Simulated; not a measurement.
**CdTe: a failed or faulty run and its cure**

System: CdTe (2 atoms in the cell).
Method of run 1: DFT, r2SCAN, plane waves, PAW.

The structure derives from an entry of the Crystallography Open Database. Text and figures count atoms from 1; the logs count them from 0 in places.

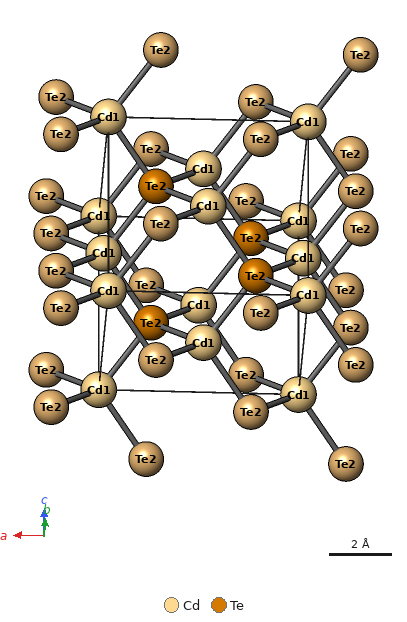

**Figure 1.** The structure as given in the input (ball-and-stick view of the cell 4 times as large as that of the calculation, set on its symmetry axes, seen at an oblique angle; neighbours outside the cell are drawn fainter; atoms are numbered from 1 in the order of the input). Near neighbours in the crystal (not all of them lie inside the picture): Cd has 4 Te at 2.81 Å; Te has 4 Cd at 2.81 Å.

**Input, run 1**
```yaml
crystal:
  lattice:
    - [0.0, 3.2447842872, 3.2447842872]
    - [3.2447842872, 0.0, 3.2447842872]
    - [3.2447842872, 3.2447842872, 0.0]
  atoms:
    - { symbol: Cd, position: [0.0, 0.0, 0.0] }
    - { symbol: Te, position: [0.25, 0.25, 0.25] }
basis:
  ecutwfc: 500
kpoints:
  mp_grid: { grid: [8, 8, 8] }
hamiltonian:
  xc: r2scan
scf:
  occupations: { method: gaussian, width: 0.02 }
  convergence: { dr2_threshold: -1.0e-06 }
  max_iter: 75
output:
  forces: true
  eigenvalues: true
  stress: true
```

Command:
```bash
dft run input.yaml --threads 1 --pin off --max-ram 2560MiB --backend cpu --events-out ev --progress --plain --runs-dir out
```

Hardware: 1 thread of Arm Neoverse V1, 112 GiB of memory available, shared host.

**Output (run 1)**
```
Error: invalid value for `scf.convergence.dr2_threshold`: must be finite and > 0; got -0.000001 eV
```

**What went wrong, and how is the input to be mended?**

A setting was made wrong on purpose: a threshold that can't be met (`scf.convergence.dr2_threshold`). The program refused the input: “invalid value for `scf.convergence.dr2_threshold`: must be finite and > 0; got -0.000001 eV”

A run of the same system that converges differs from this input as follows (lines with − go, lines with + come):
```diff
-  convergence: { dr2_threshold: -1.0e-06 }
-  max_iter: 75
```

**Output, shortened to warnings, some set-up lines, iterations and results (run 2)**
```
Basis set: ecut = 500 eV, 1759 PW (Γ), exchange–correlation on 144×144×144 points (64 copies of the dense FFT grid, shifted against one another)
Symmetry: 24 space group operations
k-points: 29 of 512 (time reversal used)
Initial density: superposition of atomic densities (neutral atoms: chi_scale 0, normalization atom), corrected by the library's trained network
[...]
SCF iter   1: F=—  HF=-15264.124256 eV  |F-HF|=—  |Δ(HF+E_count)|=         —  Δρ=4.44e-3  dr2=8.51e-3  dr2_τ=1.07e-2  ethr=1.77e-3  ⟨swp⟩=6.3  Hψ=3071  notcnv=0
SCF iter   2: F=—  HF=-15264.130505 eV  |F-HF|=—  |Δ(HF+E_count)|=   6.25e-3  Δρ=2.27e-3  dr2=1.50e-3  dr2_τ=3.33e-4  ethr=2.36e-5  ⟨swp⟩=3.9  Hψ=1599  notcnv=0
SCF iter   3: F=—  HF=-15264.131067 eV  |F-HF|=—  |Δ(HF+E_count)|=   5.62e-4  Δρ=1.07e-3  dr2=3.66e-4  dr2_τ=4.68e-5  ethr=4.16e-6  ⟨swp⟩=2.0  Hψ=958  notcnv=0
SCF iter   4: F=—  HF=-15264.131261 eV  |F-HF|=—  |Δ(HF+E_count)|=   1.95e-4  Δρ=1.07e-4  dr2=6.77e-6  dr2_τ=4.07e-7  ethr=1.02e-6  ⟨swp⟩=2.0  Hψ=1197  notcnv=0
SCF iter   5: F=—  HF=-15264.131289 eV  |F-HF|=—  |Δ(HF+E_count)|=   2.79e-5  Δρ=2.74e-5  dr2=2.08e-7  dr2_τ=1.89e-8  ethr=1.88e-8  ⟨swp⟩=2.1  Hψ=1117  notcnv=0
SCF iter   6: F=-15264.131290 eV  HF=-15264.131290 eV  |F-HF|=5.77e-9  |Δ(HF+E_count)|=   2.18e-7  Δρ=5.34e-6  dr2=6.95e-9  dr2_τ=1.12e-9  ethr=2.78e-10  ⟨swp⟩=6.7  Hψ=2825  …
SCF 1 converged in 6 iterations: F = -15264.131290 eV  dr2 = 6.95e-9
SCF converged after 6 iterations
Free energy (F): -15264.131290 eV
Harris-Foulkes:  -15264.131290 eV  (|F-HF|=5.77e-9)
Internal energy: -15264.131290 eV  (E = F + TS)
E sigma→0 (E₀):  -15264.131290 eV
Fermi energy:    7.786337 eV
--- Per-component energies (eV) ---
  E_band       = -828.921331
  E_kinetic    = 685.898128
  E_local      = -5430.305807  (includes V_loc(G=0)·N_el)
  E_nonlocal   = -275.716822
  E_hartree    = 2739.030450
  E_xc         = -283.609456
  E_vxc        = -357.826721  (∫ρ·V_xc dr)
  E_paw        = -8792.891649  (= ΣΔE_a)
  E_vpaw       = -953.267026  (= ΣTr[D̂ρ^β])
  E_aug_tail   = -0.000033  (compensation charges beyond the density's cutoff)
  E_vtau       = 24.236060  (kinetic-family band-sum trace: ∫τ·v_τ [+ j·A + Jᵃ·Aᵃ] dr)
  E_ewald      = -3906.256185
  E_core_change = -0.279915  (= ΣΔE_core)
  E_smearing   = -0.000000  (= −TS)
  E_closure    = 0.000000  (closes the sum)
  Σ components = -15264.131290   (vs F -15264.131290, Δ=0.00e0)
--- Forces (eV/Å), atoms counted from 1 ---
  atom   1  Cd     0.00000000    -0.00000000     0.00000000
  atom   2  Te    -0.00000000     0.00000000     0.00000000
  max |Σ_I F_I| component: 1.18e-16 eV/Å
--- Stress (GPa, compression-positive) ---
        1.357357       0.000000      -0.000000
        0.000000       1.357357       0.000000
       -0.000000       0.000000       1.357357
  P = ⅓ Tr σ = 1.3574 GPa (13.574 kbar)
```

**The two runs side by side**

| quantity | run 1 | run 2 |
| --- | --- | --- |
| outcome | refused | converged |
| free energy per atom (eV) | – | −7632.0656 |
| gap on the mesh (eV) | – | 1.27 |
| pressure (GPa) | – | 1.36 |
| volume per atom (Å³) | – | 34.16 |
| largest force (eV/Å) | – | 0.000 |
| SCF iterations | – | 6 |
| irreducible k-points | – | 29 |
| plane waves at Γ | – | 1759 |
